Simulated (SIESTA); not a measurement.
# Na$_{3}$P: 7 runs along one coordinate

System: Na$_{3}$P (P6₃/mmc, 8 atoms in the cell).
Method: Kohn-Sham DFT of a periodic cell, PBEsol, PseudoDojo 0.4 standard, converted to PSML, no spin polarisation (SIESTA 5.4.2).

The 7 runs differ only in the geometry, by an even scaling of the cell at fixed fractional positions. The structure derives from an entry of the Crystallography Open Database.

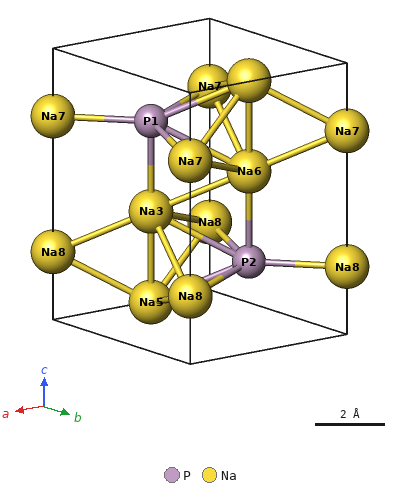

Figure 1. The structure of run 4 (ball-and-stick view of the cell of the calculation, seen at an oblique angle; atoms are numbered from 1 in the order of the input). An atom can appear more than once, as a periodic image.

**Input of run 4**
```
SystemName                      Na3P
SystemLabel                     Na3P
NumberOfSpecies                 2
NumberOfAtoms                   8
%block ChemicalSpeciesLabel
  1  15 P
  2  11 Na
%endblock ChemicalSpeciesLabel

LatticeConstant                 1.0 Ang
%block LatticeVectors
     4.9800000000     0.0000000000     0.0000000000
    -2.4900000000     4.3128065108     0.0000000000
     0.0000000000     0.0000000000     8.7970000000
%endblock LatticeVectors
AtomicCoordinatesFormat         Fractional
%block AtomicCoordinatesAndAtomicSpecies
     0.6666666667     0.3333333333     0.7500000000  1  P
     0.3333333333     0.6666666667     0.2500000000  1  P
     0.6666666667     0.3333333333     0.4170000000  2  Na
     0.3333333333     0.6666666667     0.9170000000  2  Na
     0.6666666667     0.3333333333     0.0830000000  2  Na
     0.3333333333     0.6666666667     0.5830000000  2  Na
     0.0000000000     0.0000000000     0.7500000000  2  Na
     0.0000000000     0.0000000000     0.2500000000  2  Na
%endblock AtomicCoordinatesAndAtomicSpecies

%block kgrid.MonkhorstPack
    4   0   0  0.0
    0   4   0  0.0
    0   0   2  0.0
%endblock kgrid.MonkhorstPack
XC.Functional                   GGA
XC.Authors                      PBEsol
PAO.BasisSize                   DZP
PAO.EnergyShift                 0.003 Ry
Mesh.Cutoff                     800 Ry
OccupationFunction              FD
ElectronicTemperature           0.05 eV
MaxSCFIterations                120
SCF.MustConverge                false
SCF.Mixer.Method                Pulay
SCF.Mixer.Weight                0.25
SCF.Mixer.History               8
SCF.DM.Tolerance                5.0e-05
SCF.H.Tolerance                 1.0e-03 eV
WriteForces                     true
Charge.Mulliken                 end
%block PAO.Basis
  Na 4
  n=2 0 2
    2.925 0.000
  n=3 0 2
    9.500 0.000
  n=2 1 2
    3.442 0.000
  n=3 1 1
    9.500
%endblock PAO.Basis
```

Command:
```bash
siesta Na3P.fdf > Na3P.out 2>&1
```

Run 5 differs from it as follows:
```diff
-     4.9800000000     0.0000000000     0.0000000000
-    -2.4900000000     4.3128065108     0.0000000000
-     0.0000000000     0.0000000000     8.7970000000
+     5.0129810936     0.0000000000     0.0000000000
+    -2.5064905468     4.3413689757     0.0000000000
+     0.0000000000     0.0000000000     8.8552599760
```

**Results, with one run withheld**

| run | volume per atom (Å³) | free energy per atom, from the lowest run given (meV) | pressure (GPa) | gap on the mesh (eV) |
| --- | --- | --- | --- | --- |
| 1 | 22.200 | 3.88 | 1.33 | 0.57 |
| 2 | 22.673 | 1.15 | 0.68 | 0.51 |
| 3 | 23.145 | 0.00 | 0.11 | 0.46 |
| 4 | 23.617 | 0.45 | −0.41 | 0.41 |
| 5 | 24.090 | ? | ? | ? |
| 6 | 24.562 | 5.54 | −1.29 | 0.31 |
| 7 | 25.035 | 9.89 | −1.66 | 0.27 |

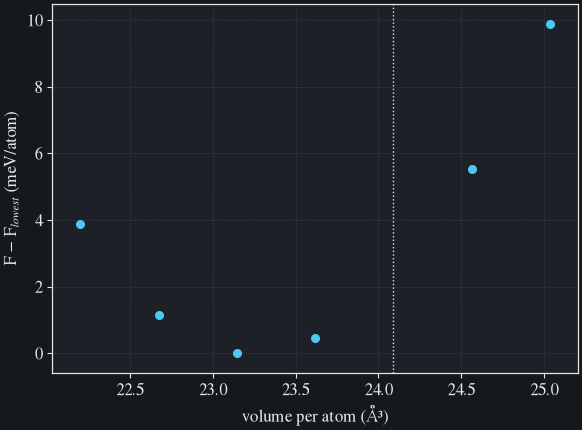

Figure 2. Free energy per atom of the runs given; the dotted line marks run 5.

Fit the runs given and predict run 5.

A cubic polynomial in V^(−2/3) (the Birch–Murnaghan form), fitted to the 6 runs given, misses them by at most 0.04 meV per atom. With x = V^(−2/3) − 0.12187 Å⁻², it reads F = 0.22726 − 512.28 x + 2.7701e+05 x² − 1.0157e+06 x³ (meV per atom). At run 5 it gives 2.34 meV per atom, and the run itself gives 2.35. The slope of the fit gives a pressure −dF/dV of −0.86 GPa there, and the run prints −0.87 GPa. The fit has its minimum at 23.238 Å³ per atom, where V d²F/dV² gives 25.3 GPa. Cell shape and fractional positions are held, so this is the stiffness under even scaling; the relaxed bulk modulus wasn't computed. The gap on the mesh goes, without turning, from 0.57 eV in run 1 to 0.27 eV in run 7; run 5 has 0.36 eV. These are gaps of this functional on this mesh, which can miss the band edges; they aren't the measured gap.

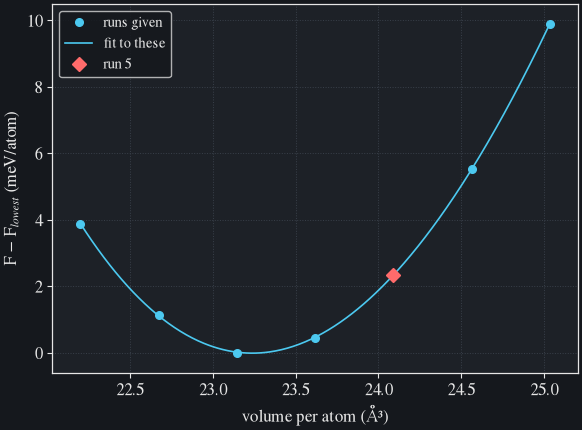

Figure 3. The fit and the withheld run.

**Some lines of the output (run 5)**
```
[...]
outcell: Cell volume (Ang**3)        :    192.7188
stepf: Fermi-Dirac step function
siesta: Etot    =     -7825.063830
siesta: FreeEng =     -7825.063831
        iscf     Eharris(eV)        E_KS(eV)     FreeEng(eV)     dDmax    Ef(eV) dHmax(eV)
siesta: E_KS(eV) =            -7828.2063
siesta: E_KS - E_eggbox =     -7828.2063
siesta: Etot    =     -7828.206306
siesta: FreeEng =     -7828.208011
siesta:         Fermi =      -5.312609
siesta: Cell volume =        192.718799 Ang**3
    Orbital volume contribution        =          11.509433 eV
```

Notes: Points of doubt noted for this run: mulliken charges of long orbitals. With a small basis of atomic orbitals these values can differ much from converged plane-wave results.

Cost: 7 timed runs behind this (PBEsol single point; inputs of 8 atoms) took 1.8 to 2.1 min of wall time each (median 2 min), on one thread of Arm Neoverse V2. The hosts were shared with other jobs, which can slow a run.
